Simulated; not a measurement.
## MoN2: single-point calculation

MoN2 (6 atoms in the cell), computed with DFT, PBEsol, plane waves, PAW.

The structure derives from a Materials Project entry. The run did not end well.

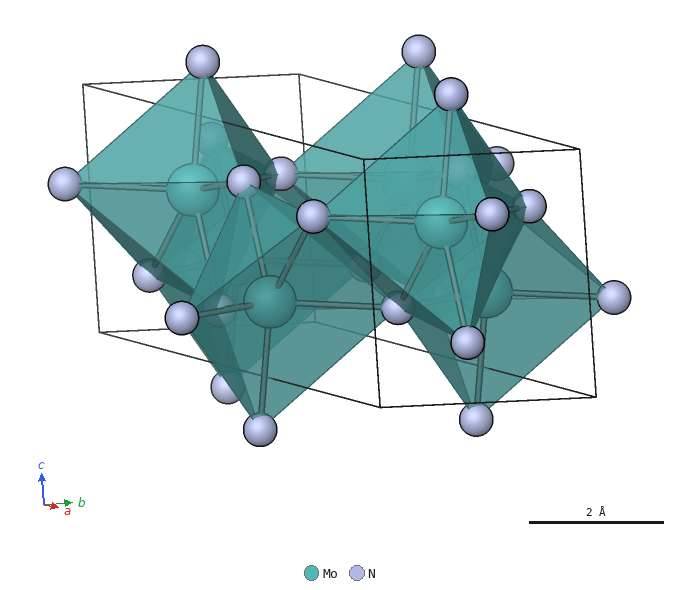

**Figure 1.** The input geometry (polyhedral view of the cell 2 times as large as that of the calculation, set on its symmetry axes, seen slightly off an axis; polyhedra are completed across the faces of the cell).

## The input
```yaml
crystal:
  lattice:
    - [5.3561408333, -1.7518845925, 0.6796916802]
    - [5.3561408333, 1.7518845925, 0.6796916802]
    - [-1.0903625253, 0.0, 3.5544505717]
  atoms:
    - { symbol: Mo, position: [0.3735367717, 0.3735367717, 0.6871860311] }
    - { symbol: Mo, position: [0.6264632283, 0.6264632283, 0.3128139689] }
    - { symbol: "N", position: [0.1958566004, 0.1958566004, 0.2891546277] }
    - { symbol: "N", position: [0.8041433996, 0.8041433996, 0.7108453723] }
    - { symbol: "N", position: [0.440168659, 0.440168659, 0.2231490438] }
    - { symbol: "N", position: [0.559831341, 0.559831341, 0.7768509562] }
basis:
  ecutwfc: 420
kpoints:
  mp_grid: { grid: [16, 16, 14] }
hamiltonian:
  xc: pbesol
scf:
  occupations: { method: gaussian, width: 0.15 }
  mixing: { algorithm: broyden, beta: 0.95, ndim: 1, preconditioner: none }
  max_iter: 60
output:
  forces: true
  eigenvalues: true
  stress: true
```

Machine: 1 thread of AMD EPYC (Zen 5), 64 GiB of memory available, shared host.

Run as:
```bash
dft run input.yaml --threads 1 --pin off --max-ram 2560MiB --backend cpu --events-out ev --progress --plain --runs-dir out
```

## Log
```
Engine: dft, x86_64-unknown-linux-gnu
Pseudopotentials: kind: paw
Pseudopotential: Mo, paw, valence charge 14, recommended cutoff 420 eV (normal), Mo.paw
Pseudopotential: N, paw, valence charge 5, recommended cutoff 420 eV (normal), N.paw
Functional definition: PBEsol
  exchange = pbesol_x
  correlation = pbesol_c
Crystal: 6 atoms, lattice volume = 69.302 Å³
Basis set: ecut = 420 eV, 1373 PW (Γ), exchange–correlation on 80×80×50 points (8 copies of the dense FFT grid, shifted against one another)
Bands: 30, of which v1, the nominal top of the filled ones, is band 24 counted from 1 (23 counted from 0)
Symmetry: 4 space group operations
Space group: C2/m (ITA 12), of the structure as read, at distance tolerance 4.1e-5 Å
k-points: 962 of 3584
Non-local potential: Mo, projectors of the file, l = 0: 3, l = 1: 2, l = 2: 2, l = 3: 1
Non-local potential: N, projectors of the file, l = 0: 2, l = 1: 2, l = 2: 1
PAW form: soft (Blöchl's): semilocal exchange-correlation on the pseudo side does not see the compensation charge
PAW frozen core: Mo, regenerated for the run's functional, and the local potential with it (the file was generated under x = pbe(κ = 0.804, μ = 0.2195149727645171), c = pbe(β = 0.06672455060314922))
PAW frozen core: N, regenerated for the run's functional, and the local potential with it (the file was generated under x = pbe(κ = 0.804, μ = 0.2195149727645171), c = pbe(β = 0.06672455060314922))
PAW one-centre angular grid: Mo, 590 points (default); XC on 64 Gauss nodes
PAW one-centre angular grid: N, 110 points (default); XC on 64 Gauss nodes
Initial density: superposition of atomic densities (neutral atoms: chi_scale 0, normalization atom), corrected by the library's trained network
Initial wavefunctions: pseudopotential atomic-orbital guess
Functional: x = pbesol(κ = 0.804, μ = 0.12345679012345678), c = pbesol(β = 0.046)
SCF iter   1: F=—  HF=-11309.111688 eV  |F-HF|=—  |Δ(HF+E_count)|=         —  Δρ=1.25e-2  dr2=8.72e-2  ethr=1.77e-3  ⟨swp⟩=5.3  Hψ=115481  notcnv=0
SCF iter   2: F=—  HF=-11309.280266 eV  |F-HF|=—  |Δ(HF+E_count)|=   1.69e-1  Δρ=3.17e-2  dr2=1.32e0  ethr=1.82e-4  ⟨swp⟩=2.0  Hψ=62156  notcnv=0  defer=1336  κ⁻¹=1.0e0(r=1)
SCF iter   3: F=—  HF=-11309.105528 eV  |F-HF|=—  |Δ(HF+E_count)|=   1.75e-1  Δρ=6.76e-3  dr2=4.33e-2  ethr=1.82e-4  ⟨swp⟩=2.6  Hψ=58917  notcnv=0  defer=1336  κ⁻¹=1.0e0(r=1)
SCF iter   4: F=—  HF=-11309.100620 eV  |F-HF|=—  |Δ(HF+E_count)|=   4.91e-3  Δρ=4.44e-3  dr2=1.30e-2  ethr=9.03e-5  ⟨swp⟩=2.0  Hψ=50075  notcnv=0  defer=8  κ⁻¹=1.0e0(r=1)
SCF iter   5: F=—  HF=-11309.117405 eV  |F-HF|=—  |Δ(HF+E_count)|=   1.68e-2  Δρ=1.04e-2  dr2=1.33e-1  ethr=2.71e-5  ⟨swp⟩=2.5  Hψ=50849  notcnv=0  defer=8  κ⁻¹=1.0e0(r=1)
SCF iter   6: F=—  HF=-11309.111560 eV  |F-HF|=—  |Δ(HF+E_count)|=   5.84e-3  Δρ=9.56e-3  dr2=9.35e-2  ethr=2.71e-5  ⟨swp⟩=2.6  Hψ=50650  notcnv=0  defer=6  κ⁻¹=1.0e0(r=1)
SCF iter   7: F=—  HF=-11309.194421 eV  |F-HF|=—  |Δ(HF+E_count)|=   8.29e-2  Δρ=2.73e-2  dr2=6.58e-1  ethr=2.71e-5  ⟨swp⟩=2.0  Hψ=63894  notcnv=0  defer=1288  κ⁻¹=1.0e0(r=1)
SCF iter   8: F=—  HF=-11309.244633 eV  |F-HF|=—  |Δ(HF+E_count)|=   5.02e-2  Δρ=2.72e-2  dr2=1.01e0  ethr=2.71e-5  ⟨swp⟩=3.6  Hψ=70451  notcnv=0  defer=1299  κ⁻¹=1.0e0(r=1)
SCF iter   9: F=—  HF=-11310.194339 eV  |F-HF|=—  |Δ(HF+E_count)|=   9.50e-1  Δρ=7.93e-2  dr2=6.35e0  ethr=2.71e-5  ⟨swp⟩=4.0  Hψ=91954  notcnv=0  defer=1263  κ⁻¹=1.0e0(r=1)
SCF iter  10: F=—  HF=-11310.464121 eV  |F-HF|=—  |Δ(HF+E_count)|=   2.70e-1  Δρ=9.99e-2  dr2=1.07e1  ethr=2.71e-5  ⟨swp⟩=4.3  Hψ=95591  notcnv=0  defer=1424  κ⁻¹=1.0e0(r=1)
SCF iter  11: F=—  HF=-11322.367458 eV  |F-HF|=—  |Δ(HF+E_count)|=    1.19e1  Δρ=2.59e-1  dr2=9.54e1  ethr=2.71e-5  ⟨swp⟩=5.1  Hψ=139579  notcnv=0  defer=1071  κ⁻¹=1.0e0(r=1)
SCF iter  12: F=—  HF=-11326.392561 eV  |F-HF|=—  |Δ(HF+E_count)|=    4.03e0  Δρ=2.92e-1  dr2=7.28e1  ethr=2.71e-5  ⟨swp⟩=4.6  Hψ=115129  notcnv=0  defer=691  κ⁻¹=1.0e0(r=1)
SCF iter  13: F=—  HF=-11402.768191 eV  |F-HF|=—  |Δ(HF+E_count)|=    7.64e1  Δρ=5.80e-1  dr2=4.71e2  ethr=2.71e-5  ⟨swp⟩=7.5  Hψ=166030  notcnv=0  defer=1524  κ⁻¹=1.0e0(r=1)
SCF iter  14: F=—  HF=-11410.574464 eV  |F-HF|=—  |Δ(HF+E_count)|=    7.81e0  Δρ=5.95e-1  dr2=4.98e2  ethr=2.71e-5  ⟨swp⟩=8.7  Hψ=181800  notcnv=0  defer=1111  κ⁻¹=1.0e0(r=1)
SCF iter  15: F=—  HF=-11547.377090 eV  |F-HF|=—  |Δ(HF+E_count)|=    1.37e2  Δρ=8.52e-1  dr2=5.89e2  ethr=2.71e-5  ⟨swp⟩=11.3  Hψ=219347  notcnv=0  defer=1607  κ⁻¹=1.0e0(r=1)
SCF iter  16: F=—  HF=-11594.757172 eV  |F-HF|=—  |Δ(HF+E_count)|=    4.74e1  Δρ=7.91e-1  dr2=1.20e3  ethr=2.71e-5  ⟨swp⟩=14.4  Hψ=302994  notcnv=0  defer=1712  κ⁻¹=1.0e0(r=1)
SCF iter  17: F=—  HF=-11827.443937 eV  |F-HF|=—  |Δ(HF+E_count)|=    2.33e2  Δρ=1.01e0  dr2=1.52e3  ethr=2.71e-5  ⟨swp⟩=18.9  Hψ=411923  notcnv=0  defer=1279  κ⁻¹=1.0e0(r=1)
SCF iter  18: F=—  HF=-11578.542289 eV  |F-HF|=—  |Δ(HF+E_count)|=    2.49e2  Δρ=8.68e-1  dr2=6.58e2  ethr=2.71e-5  ⟨swp⟩=14.6  Hψ=322458  notcnv=0  defer=1640  κ⁻¹=1.0e0(r=1)
SCF iter  19: F=—  HF=-11888.200726 eV  |F-HF|=—  |Δ(HF+E_count)|=    3.10e2  Δρ=9.84e-1  dr2=1.86e3  ethr=2.71e-5  ⟨swp⟩=24.8  Hψ=527438  notcnv=0  defer=2030  κ⁻¹=1.0e0(r=1)
```

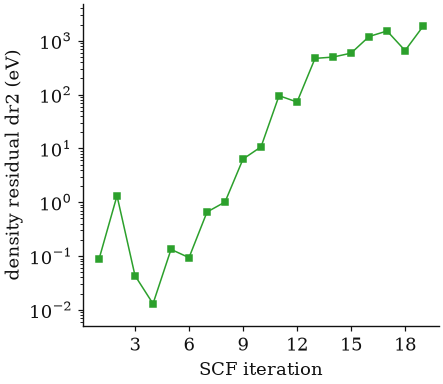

**Figure 2.** Convergence of the self-consistent field: density residual dr2 against the SCF iteration. The run ended after 19 iterations.

## What the run reported

| quantity | value |
| --- | --- |
| outcome | stopped at the time limit |
| space group (tolerance 0.01 Å) | C2/m (12) |
| wall time | 2.3 min |
| peak memory | 1.4 GiB |

## What went wrong

This input holds a deliberate fault: mixing far too strong (`scf.mixing`). Undamped mixing lets the charge slosh. The run was cut off by its time limit, so the output is incomplete.
